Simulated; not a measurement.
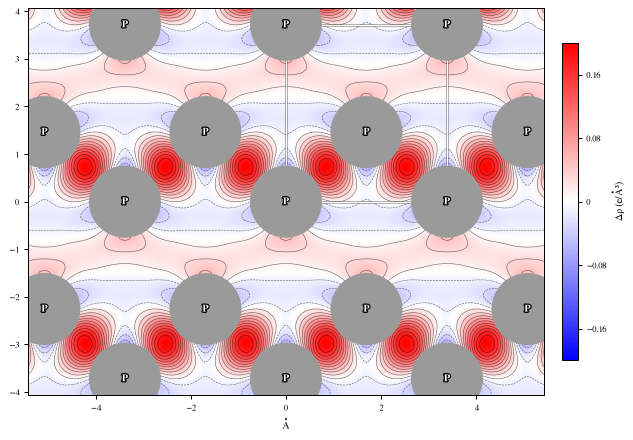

Figure. P. Bonding charge density, ρ(crystal) − Σ ρ(neutral atoms): a map on the (010) plane of the conventional cell, with grey discs over the atomic cores. Cores are masked to 0.8 Å (P).

Space group Imma; not relaxed (largest force 0.4 eV/Å); the calculation finds a residual pressure of about 3 GPa at this fixed cell. The cell comes from a database of computed structures, not from a measurement.

Computed with DFT PBE, scalar-relativistic, plane waves, PAW.

In a PAW calculation such maps are meaningful between the atoms, not at the nuclei.

What does the deformation density say about the bonding?

P–P (2.24 Å): Δρ is +0.2 e/Å³ at the midpoint, where it peaks: a build-up of bond charge.
Over the whole cell, outside the masked cores, the largest gain, 0.2 e/Å³, lies 1.1 Å from a phosphorus nucleus, and the largest loss lies at the edge of the masked core of P.
In all about 0.19 e an atom is rearranged against the free atoms.

Run time: 38 s on 1 thread of Arm Neoverse N1, with other jobs on the host, peak memory 0.34 GiB.
